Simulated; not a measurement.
**Geometry relaxation of Ge5H2 (part 2 of 3)**

Continued. System: Ge5H2 (slab, 28 atoms in the cell). Method: DFT LDA, scalar-relativistic, plane waves, PAW, no spin polarisation; cutoff 420 eV, 3×3×1 k-mesh, Gaussian smearing of 0.05 eV. The structure derives from an entry of the Crystallography Open Database. The input holds or restrains some coordinates.

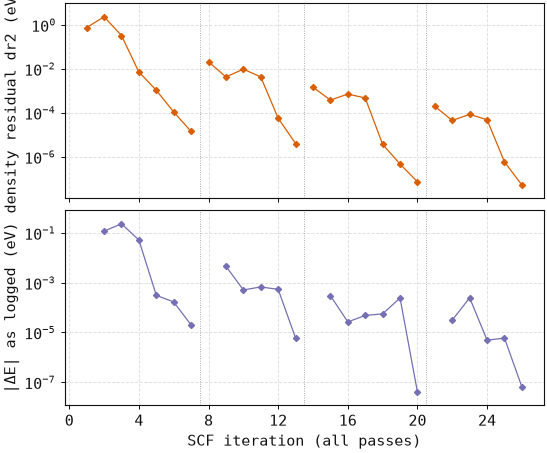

Figure 1. Convergence of the self-consistent field: density residual dr2 and size of the energy change against the SCF iteration. The dotted lines part the SCF passes of the relaxation: geometry steps, rejected trials and re-solves on a re-selected basis. The passes take 7, 6, 7 and 6 iterations.

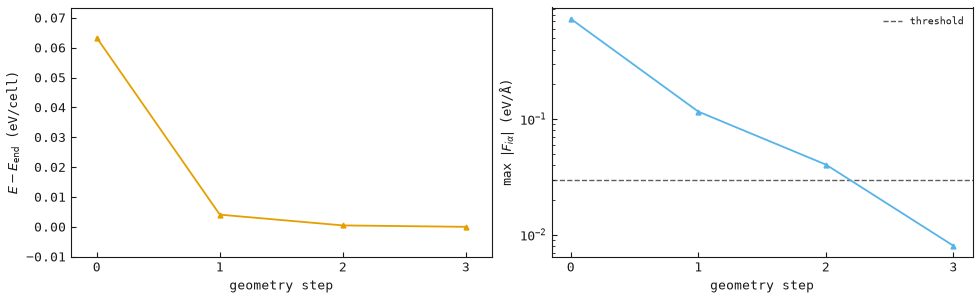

Figure 2. Progress of the restrained relaxation, step by step (the first geometry is step 0 here and step 1 in the log).

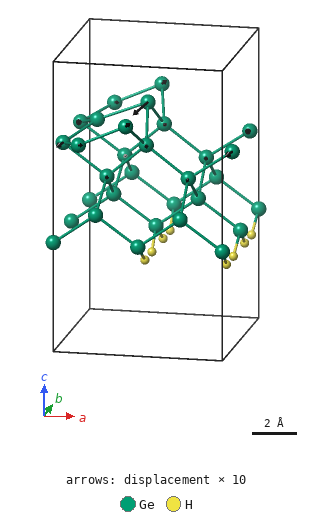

Figure 3. The starting structure with the displacements as black arrows, magnified 10 times (ball-and-stick view of the cell of the calculation, with the vacuum cut short, seen slightly off an axis). The largest move is that of Ge20, 0.098 Å. H stays in place. The cell doesn't change. Distances before and after: Ge18–Ge20 2.560 → 2.465 Å, Ge13–Ge18 2.361 → 2.411 Å, Ge11–Ge13 2.546 → 2.566 Å, Ge8–Ge11 2.425 → 2.407 Å. Among the angles that change: Ge13–Ge17–Ge14 117.6° → 114.6°, Ge15–Ge20–Ge18 84.5° → 87.0°, Ge11–Ge15–Ge20 106.7° → 104.5°. The energy falls by 63.3 meV per cell of the calculation in 3 geometry steps. The largest force component left free by the constraints goes from 0.74 to 0.008 eV/Å. (Atoms are counted from 1 in the order of the input.)

```
WARN: The output density's exchange-correlation potential varies sharply where the density is thin. Do not read a vacuum level from v_tot or v_xc, or from such a field of the output density. On a cell that repeats whose density bears no net charge and no dipole along the vacuum's axis use v_es (v_loc + v_h of the components); under efield.dipole_correction with no amplitude use v_es + v_field, which holds any external_charges[].barrier, or the levels of the report's work_function block, which leave it out; under a non-zero efield.amplitude the vacuum is tilted and has no level; on a cell that repeats and bears such a dipole with no correction it is tilted too, and efield.dipole_correction with no amplitude gives each side of its ramp a level where efield: is served; in a cell that repeats whose density bears a net charge (total_charge, or a fill off its count) it is curved and has none; of a slab under crystal.periodic whose density bears no net charge use v_es, which has a level on each side, short of where the two are joined; of another it falls or rises all the way out and has none; of a slab beside external_charges read slab_vacuum_level instead, which it has where they leave it neutral. The grid or the basis barely resolves most such structure, and the values can differ between equally converged runs; as a rule a tighter scf.convergence.dr2_threshold does not remove it. Where the density itself ripples (under the LDA too) a higher basis.ecutwfc lessens it. The files hold the spikes' plane waves up to the density's cutoff. Files: v_tot_of_output_density and the like, and their columns of v_z.tsv (output.write_potential); v_xc_of_output_density and the like, and their columns of v_comp_z.tsv (output.write_potential_components). Measured: with its Gaussian average of σ = 0.25 Å subtracted twice, the exchange-correlation potential is over 0.1 eV at 1333 of the grid points where the equally averaged density (valence and model cores) is under 1e-3 e/Å³, and 0.241 eV at the most among them, at an averaged density of 1.8e-5 e/Å³. The input density's (outcome.potential() and, of a run that writes arrays, v_tot and v_xc) is over 0.1 eV, so measured, at 1333 points of its own thin density, 0.242 eV at the most. See output.write_potential in the manual, Limitations
SCF converged after 6 iterations
Free energy (F): -84431.781827 eV
Harris-Foulkes:  -84431.781827 eV  (|F-HF|=2.23e-8)
Internal energy: -84431.781827 eV  (E = F + TS)
E sigma→0 (E₀):  -84431.781827 eV
Fermi energy:    0.146772 eV
Dipole field:    D = -0.014597 V/Å  (p = -0.098813 e·Å, saw-weighted, corrected)
Work function:   Φ+ = 4.8203 eV   Φ− = 4.5373 eV
Levels:          The Fermi level and band energies are counted from a zero that moves with the ramp; work functions are not
--- Per-component energies (eV) ---
  E_band       = -5323.141581
  E_kinetic    = 2344.685988
  E_local      = -209053.404362  (includes V_loc(G=0)·N_el)
  E_nonlocal   = 8439.563873
  E_hartree    = 100333.970263
  E_xc         = -1572.522401
  E_vxc        = -1391.482375  (∫ρ·V_xc dr)
  E_paw        = -38822.510154  (= ΣΔE_a)
  E_vpaw       = -6331.219331  (= ΣTr[D̂ρ^β])
  E_aug_tail   = -0.003822  (compensation charges beyond the density's cutoff)
  E_efield     = 0.000721  (sawtooth field / dipole correction)
  E_vefield    = 0.750629  (∫n·V_field dr)
  E_ewald      = 53860.271542
  E_core_change = 38.166525  (= ΣΔE_core)
  E_smearing   = -0.000000  (= −TS)
  E_closure    = 0.000000  (closes the sum)
  Σ components = -84431.781827   (vs F -84431.781827, Δ=0.00e0)
--- Forces (eV/Å), atoms counted from 1 ---
  atom   1  Ge     0.05314309     0.00000000     0.18149929
  atom   2  Ge     0.06350959     0.00000000     0.19557520
  atom   3  Ge    -0.10150621     0.00000000     0.23217397
  atom   4  Ge    -0.13329180     0.00000000     0.24249082
  atom   5  Ge    -0.00212999     0.00000000    -0.00736142
  atom   6  Ge     0.05765687     0.00000000     0.13464129
  atom   7  Ge    -0.02395985     0.00000000    -1.05170720
  atom   8  Ge    -0.00205756     0.00000000    -0.76663338
  atom   9  Ge    -0.00197855     0.00148020    -0.00430220
  atom  10  Ge    -0.00197855    -0.00148020    -0.00430220
  atom  11  Ge     0.00089518     0.00259049     0.00423106
  atom  12  Ge     0.00089518    -0.00259049     0.00423106
  atom  13  Ge    -0.00491472    -0.00628076     0.00505781
  atom  14  Ge    -0.00491472     0.00628076     0.00505781
  atom  15  Ge     0.00020081     0.00297058    -0.00043854
  atom  16  Ge     0.00020081    -0.00297058    -0.00043854
  atom  17  Ge    -0.00195025     0.00000000     0.61911347
  atom  18  Ge     0.00794743     0.00000000     0.13161531
  atom  19  Ge     0.00396732     0.00000000     0.00048692
  atom  20  Ge    -0.00104766     0.00000000    -0.00803470
  atom  21  H     -0.02619670    -0.02585377    -0.00468535
  atom  22  H     -0.02619670     0.02585377    -0.00468535
  atom  23  H     -0.03053102    -0.01404967     0.00891442
  atom  24  H     -0.03053102     0.01404967     0.00891442
  atom  25  H      0.04530620     0.03254308     0.01364166
  atom  26  H      0.04530620    -0.03254308     0.01364166
  atom  27  H      0.05710044     0.02252226     0.02612202
  atom  28  H      0.05710044    -0.02252226     0.02612202
  max |Σ_I F_I| component: 9.41e-4 eV/Å
--- Band table (eV) ---
  k-point 0: bands = ["-24.9753", "-24.9360", "-24.9045", "-24.8924", "-24.8791", "-24.8606", "-24.8452", "-24.8148", "-24.8129", "-24.7758", "-24.6204", "-24.6063", "-24.5895", "-24.5804", "-24.5752", "-24.5700", "-24.5685", "-24.5629", "-24.5625", "-24.5489", "-24.5306", "-24.5214", "-24.5111", "-24.5050", "-24.5035", "-24.4952", "-24.4915", "-24.4790", "-24.4786", "-24.4559", "-24.4513", "-24.4402", "-24.4351", "-24.4299", "-24.4228", "-24.4137", "-24.4063", "-24.4043", "-24.3934", "-24.3931",
      "-24.3846", "-24.3839", "-24.3766", "-24.3715", "-24.3648", "-24.3610", "-24.3530", "-24.3520", "-24.3419", "-24.3283", "-24.3211", "-24.3154", "-24.3109", "-24.2953", "-24.2881", "-24.2817", "-24.2716", "-24.2616", "-24.2603", "-24.2213", "-24.2096", "-24.2055", "-24.1958", "-24.1924", "-24.1902", "-24.1800", "-24.1789", "-24.1690", "-24.1587", "-24.1562", "-24.1525", "-24.1520", "-24.1512", "-24.1477", "-24.1451", "-24.1441", "-24.1421", "-24.1407", "-24.1390", "-24.1354",
      "-24.1233", "-24.1141", "-24.1105", "-24.1067", "-24.1025", "-24.0933", "-24.0916", "-24.0787", "-24.0678", "-24.0512", "-23.9307", "-23.9232", "-23.9081", "-23.8758", "-23.8659", "-23.8554", "-23.8502", "-23.8486", "-23.8106", "-23.7956", "-12.4400", "-11.2038", "-10.5988", "-10.5742", "-10.5200", "-9.9389", "-9.6719", "-9.5833", "-9.1703", "-8.7360", "-8.6571", "-8.4900", "-8.3538", "-7.1702", "-7.1120", "-6.9195", "-6.7843", "-6.4499", "-5.6534", "-5.5057",
      "-5.1129", "-4.2952", "-3.9388", "-3.5402", "-3.2956", "-2.9807", "-2.8810", "-2.8310", "-2.6572", "-2.4279", "-2.2697", "-2.0951", "-1.8328", "-1.7396", "-1.7394", "-1.3551", "-1.0983", "-1.0913", "-1.0097", "-0.8975", "-0.8452", "-0.5258", "-0.5199", "-0.3032", "0.4168", "0.5491", "0.7550", "1.1878", "1.2567", "1.6308", "1.7705", "1.9436", "2.0783", "2.1409", "2.2792", "2.5740", "3.0520", "3.3352", "3.5036", "3.5512",
      "3.6519", "3.8075", "3.9127", "3.9141", "4.0638", "4.1015", "4.1935", "4.3393", "4.4736", "4.6864", "4.7320", "4.8561", "5.0142"]
  k-point 1: bands = ["-24.9751", "-24.9364", "-24.9052", "-24.8924", "-24.8795", "-24.8637", "-24.8497", "-24.8126", "-24.8064", "-24.7726", "-24.6180", "-24.6111", "-24.5905", "-24.5892", "-24.5836", "-24.5822", "-24.5633", "-24.5589", "-24.5540", "-24.5486", "-24.5267", "-24.5206", "-24.5103", "-24.5065", "-24.4966", "-24.4925", "-24.4905", "-24.4828", "-24.4612", "-24.4537", "-24.4492", "-24.4386", "-24.4346", "-24.4285", "-24.4195", "-24.4150", "-24.4090", "-24.4041", "-24.4024", "-24.3992",
      "-24.3967", "-24.3770", "-24.3724", "-24.3696", "-24.3661", "-24.3588", "-24.3533", "-24.3484", "-24.3379", "-24.3326", "-24.3280", "-24.3215", "-24.3140", "-24.3029", "-24.2908", "-24.2810", "-24.2798", "-24.2606", "-24.2459", "-24.2207", "-24.2092", "-24.2052", "-24.2000", "-24.1923", "-24.1892", "-24.1805", "-24.1781", "-24.1676", "-24.1587", "-24.1562", "-24.1553", "-24.1520", "-24.1473", "-24.1457", "-24.1446", "-24.1430", "-24.1418", "-24.1410", "-24.1370", "-24.1352",
      "-24.1234", "-24.1144", "-24.1098", "-24.1068", "-24.1025", "-24.0936", "-24.0914", "-24.0790", "-24.0680", "-24.0513", "-23.9298", "-23.9233", "-23.9081", "-23.8750", "-23.8659", "-23.8628", "-23.8503", "-23.8474", "-23.8071", "-23.7956", "-12.2035", "-11.5170", "-11.0098", "-10.5355", "-10.2980", "-9.7149", "-9.6788", "-9.4793", "-9.1254", "-9.0408", "-8.9470", "-8.9358", "-7.5626", "-7.3416", "-7.1713", "-6.6905", "-6.2285", "-6.0489", "-5.3516", "-4.8925",
      "-4.7694", "-4.5834", "-4.2085", "-3.7190", "-3.4696", "-3.4284", "-3.3661", "-3.1263", "-2.7663", "-2.6980", "-2.4845", "-2.3216", "-2.1729", "-2.0563", "-1.8987", "-1.6956", "-1.5023", "-1.4615", "-1.2248", "-1.1130", "-0.8014", "-0.6831", "-0.6327", "-0.1402", "0.7841", "1.2205", "1.3083", "1.5609", "1.6903", "1.7579", "2.1055", "2.2464", "2.3773", "2.5281", "2.8467", "2.9759", "3.1824", "3.3169", "3.3902", "3.4685",
      "3.7783", "3.7884", "3.9747", "4.1335", "4.3158", "4.3889", "4.4207", "4.6779", "4.7536", "4.8502", "4.9998", "5.0503", "5.1216"]
  k-point 2: bands = ["-24.9753", "-24.9360", "-24.9045", "-24.8924", "-24.8791", "-24.8606", "-24.8452", "-24.8148", "-24.8129", "-24.7758", "-24.6217", "-24.6077", "-24.5893", "-24.5796", "-24.5737", "-24.5703", "-24.5702", "-24.5670", "-24.5666", "-24.5483", "-24.5282", "-24.5138", "-24.5116", "-24.5053", "-24.5027", "-24.4924", "-24.4906", "-24.4809", "-24.4784", "-24.4518", "-24.4514", "-24.4470", "-24.4314", "-24.4298", "-24.4268", "-24.4104", "-24.4091", "-24.4072", "-24.3952", "-24.3898",
      "-24.3859", "-24.3840", "-24.3772", "-24.3763", "-24.3607", "-24.3529", "-24.3524", "-24.3468", "-24.3420", "-24.3329", "-24.3204", "-24.3155", "-24.3023", "-24.2962", "-24.2874", "-24.2819", "-24.2714", "-24.2650", "-24.2618", "-24.2213", "-24.2083", "-24.2062", "-24.1952", "-24.1939", "-24.1892", "-24.1798", "-24.1794", "-24.1703", "-24.1694", "-24.1560", "-24.1553", "-24.1520", "-24.1511", "-24.1483", "-24.1461", "-24.1438", "-24.1433", "-24.1403", "-24.1380", "-24.1349",
      "-24.1234", "-24.1208", "-24.1113", "-24.1069", "-24.0982", "-24.0956", "-24.0916", "-24.0777", "-24.0601", "-24.0475", "-23.9307", "-23.9232", "-23.9081", "-23.8758", "-23.8659", "-23.8554", "-23.8502", "-23.8486", "-23.8106", "-23.7956", "-12.3061", "-11.3550", "-10.8245", "-10.3922", "-10.3533", "-10.0921", "-9.7463", "-9.5604", "-9.4390", "-9.2790", "-9.0113", "-7.6177", "-7.3676", "-7.2092", "-6.9181", "-6.8590", "-6.7691", "-6.4134", "-5.6594", "-5.5793",
      "-5.4395", "-4.3268", "-3.6202", "-3.6184", "-3.2860", "-3.0091", "-2.8358", "-2.7229", "-2.5957", "-2.5620", "-2.3550", "-2.3076", "-2.1297", "-2.0852", "-2.0423", "-1.8951", "-1.8768", "-1.4070", "-1.1557", "-1.0729", "-0.8802", "-0.5997", "-0.5606", "-0.1291", "0.4227", "0.6772", "1.0194", "1.4034", "1.7698", "1.8596", "2.1354", "2.1377", "2.4951", "2.6528", "2.7601", "3.0576", "3.1759", "3.2143", "3.4649", "3.6980",
      "3.7361", "3.9059", "4.1260", "4.1542", "4.2148", "4.2427", "4.4408", "4.5331", "4.6131", "4.6418", "4.7169", "4.9390", "5.0877"]
```

Run time: the LDA relaxation behind this (28 atoms in its input) needed 59 s (wall time) on 4 threads of Intel Xeon 6975P-C (Granite Rapids), with a peak memory of 3.3 GiB. The command was `dft run input.yaml --threads 4 --pin off --max-ram 12288MiB --backend cpu --events-out ev --progress --plain --runs-dir out`. The host was shared with other jobs. The program was a development build.
